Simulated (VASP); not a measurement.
## A series of single points on GaNi

System: GaNi (2 atoms in the cell).
Method: Kohn-Sham DFT of a periodic cell, PBE, VASP PAW PBE potentials, recommended, spin-polarised (VASP 6.6.1).

The 7 runs differ only in the geometry, by an even scaling of the cell at fixed fractional positions. The structure derives from an entry of the Crystallography Open Database.

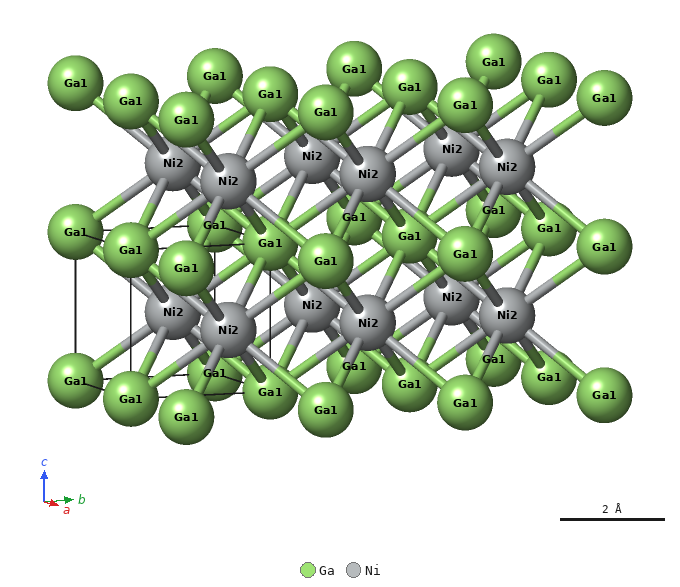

Figure 1. The structure of run 4 (ball-and-stick view of the cell of the calculation, repeated 2 × 3 × 2, seen slightly off an axis; atoms are numbered from 1 in the order of the input).

### INCAR of run 4
```
ALGO     = Normal         # electronic algorithm
EDIFF    = 1E-7           # SCF threshold, eV
ENCUT    = 520            # plane-wave cutoff, eV
GGA      = PE             # functional
ISIF     = 2              # what is computed and relaxed
ISMEAR   = -1             # smearing method
ISPIN    = 2              # spin polarisation
LASPH    = True           # aspherical terms in the spheres
LCHARG   = False          # write CHGCAR
LMAXMIX  = 4              # l up to which the mixer works
LORBIT   = 11             # projections on sites
LREAL    = False          # projectors in reciprocal space
LWAVE    = False          # write WAVECAR
MAGMOM   = 0 1            # initial moments
NBANDS   = 22             # bands
NELM     = 150            # most SCF steps
PREC     = Accurate       # precision mode
SIGMA    = 0.05           # smearing width, eV
```

### KPOINTS of run 4
```
k-points
0
Gamma
  9 9 9
```

### POSCAR of run 4
```
GaNi
1.0
    2.8860000000      0.0000000000      0.0000000000
    0.0000000000      2.8860000000      0.0000000000
    0.0000000000      0.0000000000      2.8860000000
Ga Ni
1 1
Direct
    0.0000000000      0.0000000000      0.0000000000
    0.5000000000      0.5000000000      0.5000000000
```

Command:
```bash
cat potpaw_PBE.64/Ga_d/POTCAR potpaw_PBE.64/Ni/POTCAR > POTCAR
mpirun -np 1 vasp_std > vasp.out
```

Run 3 has the same physical settings and fractional positions; its lattice vectors (Å) are:
```
   2.866630    0.000000    0.000000
   0.000000    2.866630    0.000000
   0.000000    0.000000    2.866630
```

### Results, with one run withheld

```csv
run,volume per atom (Å³),"free energy per atom, from the lowest run given (meV)",pressure (GPa)
1,11.298,61.42,18.76
2,11.538,36.93,13.98
3,11.778,?,?
4,12.019,7.60,5.88
5,12.259,1.39,2.48
6,12.499,0.00,−0.56
7,12.740,2.92,−3.26
```

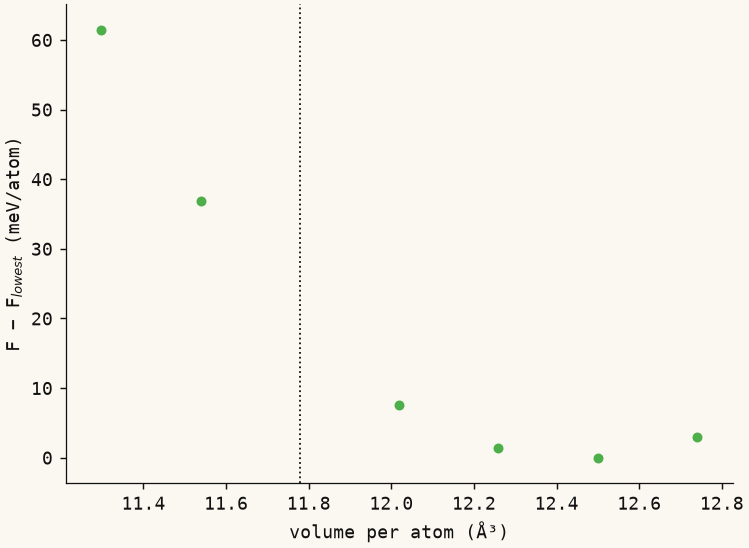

Figure 2. Free energy per atom of the runs given; the dotted line marks run 3.

What should run 3 give?

A cubic polynomial in V^(−2/3) (the Birch–Murnaghan form), fitted to the 6 runs given, misses them by at most 0.01 meV per atom. With x = V^(−2/3) − 0.19035 Å⁻², it reads F = 6.8029 + 3281.3 x + 3.9527e+05 x² + 9.8297e+05 x³ (meV per atom). At run 3 it gives 19.25 meV per atom, and the run itself gives 19.23. The slope of the fit gives a pressure −dF/dV of 9.70 GPa there, and the run prints 9.70 GPa. The fit has its minimum at 12.453 Å³ per atom, where V d²F/dV² gives 152 GPa: the bulk modulus at this level, since symmetry fixes the shape and the positions.

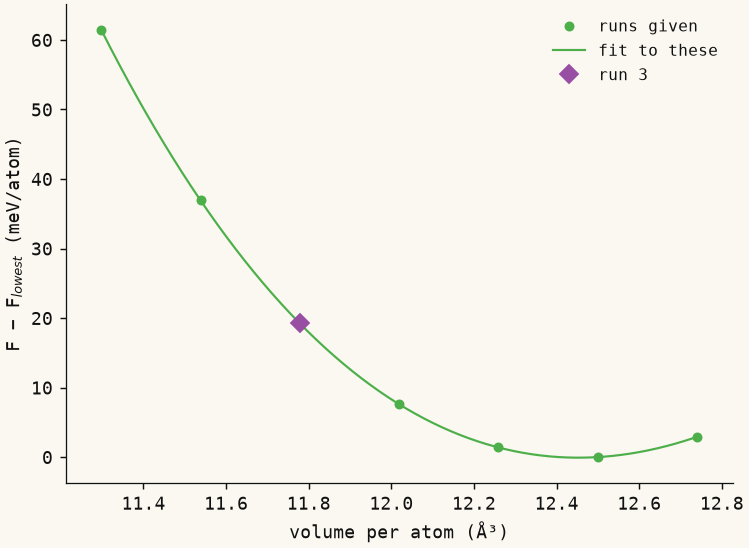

Figure 3. The fit and the withheld run.

### OSZICAR and lines of OUTCAR (run 3)
```
N       E                     dE             d eps       ncg     rms          rms(c)
DAV:   1     0.110303487873E+03    0.11030E+03   -0.10826E+04  3642   0.194E+03
DAV:   2    -0.112061283985E+01   -0.11142E+03   -0.10510E+03  3152   0.314E+02
DAV:   3    -0.974161759800E+01   -0.86210E+01   -0.85459E+01  3476   0.760E+01
DAV:   4    -0.985542076024E+01   -0.11380E+00   -0.11376E+00  3576   0.907E+00
DAV:   5    -0.985796041258E+01   -0.25397E-02   -0.25396E-02  3834   0.126E+00    0.100E+01
DAV:   6    -0.106608130533E+02   -0.80285E+00   -0.14778E+01  3652   0.457E+01    0.111E+01
DAV:   7    -0.907678844984E+01    0.15840E+01   -0.45371E+00  3620   0.320E+01    0.160E+00
DAV:   8    -0.906597627825E+01    0.10812E-01   -0.10071E-01  4504   0.323E+00    0.904E-01
DAV:   9    -0.905768199748E+01    0.82943E-02   -0.17607E-02  4020   0.160E+00    0.347E-01
DAV:  10    -0.905745296394E+01    0.22903E-03   -0.90332E-04  4482   0.336E-01    0.116E-01
DAV:  11    -0.905746507033E+01   -0.12106E-04   -0.22140E-04  4636   0.191E-01    0.395E-02
DAV:  12    -0.905746210560E+01    0.29647E-05   -0.10714E-05  4192   0.457E-02    0.189E-02
DAV:  13    -0.905746238403E+01   -0.27842E-06   -0.29785E-06  4556   0.207E-02    0.130E-02
DAV:  14    -0.905746158709E+01    0.79693E-06   -0.91937E-07  3920   0.120E-02    0.315E-03
DAV:  15    -0.905746154062E+01    0.46471E-07   -0.34486E-08  2008   0.189E-03
   1 F= -.90574615E+01 E0= -.90528061E+01  d E =-.931093E-02  mag=     0.0000
[... from OUTCAR:]
  free energy    TOTEN  =        -9.05746154 eV
  energy without entropy =       -9.04815061  energy(sigma->0) =       -9.05280607
 E-fermi :   9.7551     XC(G=0): -13.1999     alpha+bet :-16.9141
  free  energy   TOTEN  =        -9.0574615406 eV
  energy  without entropy=       -9.0481506085  energy(sigma->0) =       -9.05280607
```

Wall times with 2 atoms in the input: PBE single point, 26 s; PBE equation of state (6 runs), 24 to 32 s each. They ran on one MPI rank of Intel Xeon Platinum 8488C (Sapphire Rapids). Each time covers all that its run computed. The hosts were shared with other jobs.
